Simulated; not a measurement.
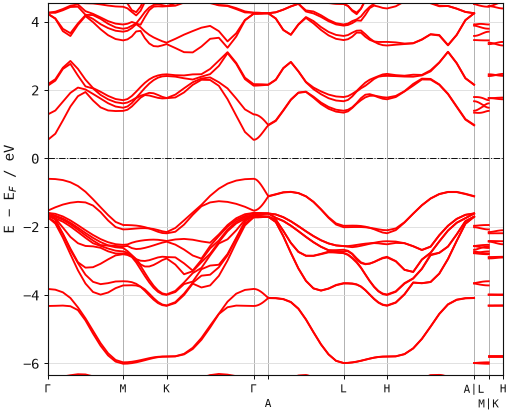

Band structure. Energies are counted from the Fermi level.

> Which Bravais lattice do the labels of the path belong to?

A hexagonal (primitive) lattice: the path Γ–M–K–Γ–A–L–H–A|L–M|K–H runs through the special points of its Brillouin zone.

Calculation on InSe, space group P-6m2, 8 atoms in the cell; a = 4.047 Å, c = 18.052 Å (hexagonal axes).

Method: r2SCAN, built-in PAW, no spin polarisation, no spin-orbit coupling, 8×8×2 k mesh, 500 eV cutoff.

> What does the band structure say about the gap?

The bands leave a gap. The gap along this path is 1.14 eV and direct: both edges lie at Γ.

> How much do the top valence band and the lowest conduction band disperse along the path?

The top valence band spans 1.6 eV and the lowest conduction band 1.8 eV.

> How many bands meet at the valence-band top?

The top valence level at Γ is a single band, not degenerate (spin aside).

> What are the direct gaps at M, K and L?

The direct gaps are 3.34 eV at M, 3.92 eV at K and 3.31 eV at L.

Spin-orbit coupling is left out, which matters for In and Se. The PAW data sets were made with another functional. LDA, GGA and most meta-GGA functionals understate gaps. Most measured crystals of this composition in the Crystallography Open Database have another space group (No. 160).

Run time: a run of the r2SCAN band structure behind this (8 atoms in its input) needed 1.9 min of wall time on 4 threads of Arm Neoverse V2, with a peak memory of 1.9 GiB. The command was `dft run input.yaml --threads 4 --pin off --max-ram 11264MiB --backend cpu --events-out ev --progress --plain --runs-dir out`. The host was shared with other jobs. The program was a development build.
